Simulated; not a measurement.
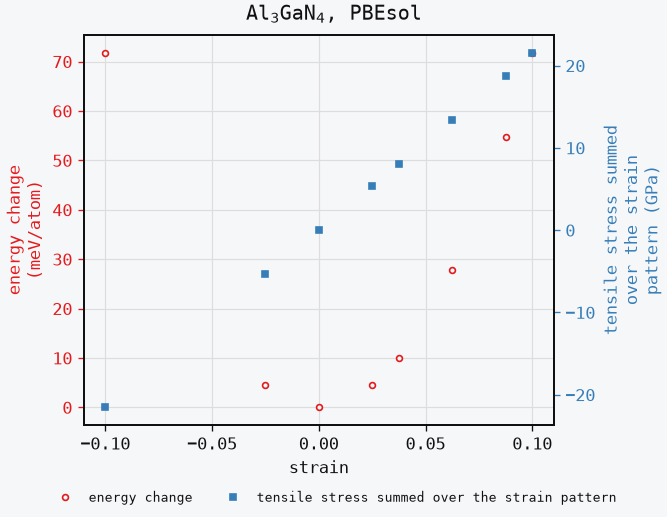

The picture above shows the energy change and tensile stress summed over the strain pattern against strain for Al₃GaN₄, space group P-43m (No. 215).

The given structure:
```yaml
crystal:
  lattice:
    - [4.40699, 0.00000, 0.00000]
    - [0.00000, 4.40699, 0.00000]
    - [0.00000, 0.00000, 4.40699]
  atoms:
    - { symbol: Al, position: [0.50000, 0.50000, 0.00000] }
    - { symbol: Al, position: [0.50000, 0.00000, 0.50000] }
    - { symbol: Al, position: [0.00000, 0.50000, 0.50000] }
    - { symbol: Ga, position: [0.00000, 0.00000, 0.00000] }
    - { symbol: N, position: [0.74471, 0.74471, 0.25529] }
    - { symbol: N, position: [0.74471, 0.25529, 0.74471] }
    - { symbol: N, position: [0.25529, 0.74471, 0.74471] }
    - { symbol: N, position: [0.25529, 0.25529, 0.25529] }
```

How it was computed, with an electronic-structure code: homogeneous strain of a crystal along one Voigt pattern with engineering shear, fractional coordinates fixed, by plane-wave density functional theory with PAW datasets, free energies less that of the undisturbed cell; scalar-relativistic. Level: PBEsol, no spin polarisation.

```csv
setting,value
wave cutoff,420 eV
k mesh,6×6×6
occupations,Gaussian
smearing width,0.05 eV
k shift,"(0, 0, 0) (mesh steps)"
start,relaxed
strain pattern,"(0, 0, 0, 0, 1, 0) (xx yy zz yz xz xy with engineering shear)"
```

The points at strain −0.075, −0.025, 0.05 and 0.1 follow from computed ones by symmetry.

The points at strain −0.0750, −0.0500, 0.0125, 0.0500 and 0.0750 are left out of the plot. What values does the calculation give there?

| strain | energy change (meV/atom) | tensile stress summed over the strain pattern (GPa) |
| --- | --- | --- |
| −0.0750 | 40.19 | −16.1 |
| −0.0500 | 17.82 | −10.7 |
| 0.0125 | 1.12 | 2.7 |
| 0.0500 | 17.82 | 10.7 |
| 0.0750 | 40.19 | 16.1 |

Timing: 9 of the runs behind this (PBEsol single point; inputs of 8 atoms) needed 4.4 to 9.7 s of wall time each (median 8.3 s), on 2 threads of Arm Neoverse V1 or Intel Xeon Platinum 8375C (Ice Lake). Launch command: `dft run input.yaml --threads 2 --pin off --max-ram 5120MiB --backend cpu --events-out ev --progress --plain --runs-dir out`. The hosts were shared with other jobs. The program was a development build.
